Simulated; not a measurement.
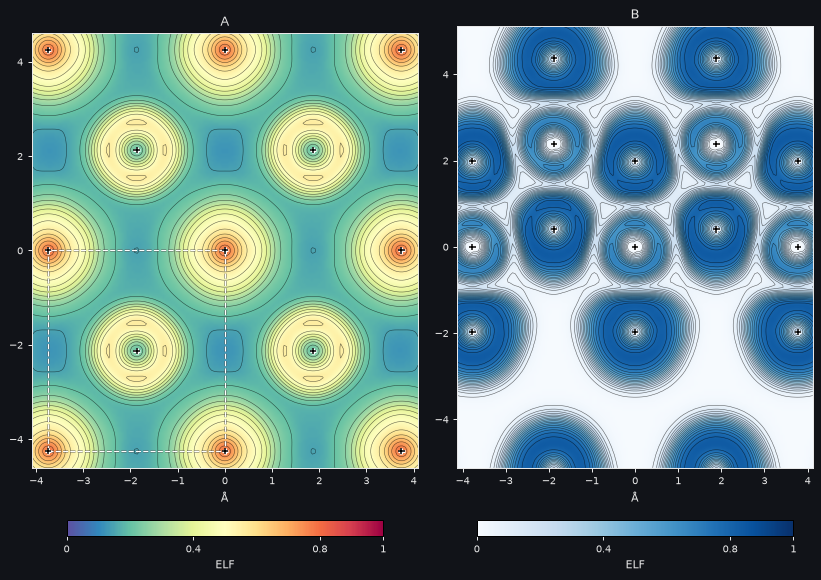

The electron localisation function of 2 systems, each on a plane through atoms (crosses mark nuclei in the plane).

The calculation used DFT PBEsol, scalar-relativistic, plane waves, PAW.

System 1: HgPd, the (110) plane of the conventional cell. Space group P4/mmm.

```
CELL_PARAMETERS angstrom
3.00953 0.00000 0.00000
0.00000 3.00953 0.00000
0.00000 0.00000 3.74221
ATOMIC_POSITIONS crystal
Hg 0.00000 0.00000 0.00000
Pd 0.50000 0.50000 0.50000
```

System 2: TiO2, the (100) plane of the conventional cell. Space group I4₁/amd; computed without spin polarisation.

```
Ti O
1.0
     3.77067    0.00000    0.00000
     0.00000    3.77067    0.00000
     0.00000    0.00000    9.54634
Ti O
4 8
Direct
  0.00000 0.00000 0.00000
  0.50000 0.50000 0.50000
  0.00000 0.50000 0.25000
  0.50000 0.00000 0.75000
  0.00000 0.00000 0.20762
  0.50000 0.50000 0.70762
  0.00000 0.50000 0.45762
  0.50000 0.00000 0.95762
  0.00000 0.50000 0.04238
  0.50000 0.00000 0.54238
  0.00000 0.00000 0.79238
  0.50000 0.50000 0.29238
```

### Which map belongs to which system?

Panel A is system 1, HgPd: the plane holds Hg and Pd. Hg–Pd (2.83 Å): the ELF is about 0.20 at the midpoint; no shared electron pair shows on this line. Panel B is system 2, TiO2: the plane holds Ti and O. Ti–O (1.93 Å): the ELF peaks at about 0.80 in the valence shell of O, 0.6 Å from its nucleus, and is about 0.20 at the midpoint: no shared electron pair shows on this line.

Wall time of the runs: PBEsol cell relaxation (6 atoms), 11 s on 4 threads of Intel Xeon 6975P-C (Granite Rapids); PBEsol single point (2 atoms), 36 s on one thread of Arm Neoverse V2. Launch command of the longer: `dft run input.yaml --threads 1 --pin off --max-ram 2560MiB --backend cpu --events-out ev --progress --plain --runs-dir out`. Each time covers all that its run computed. The hosts were shared, and the program was a development build.
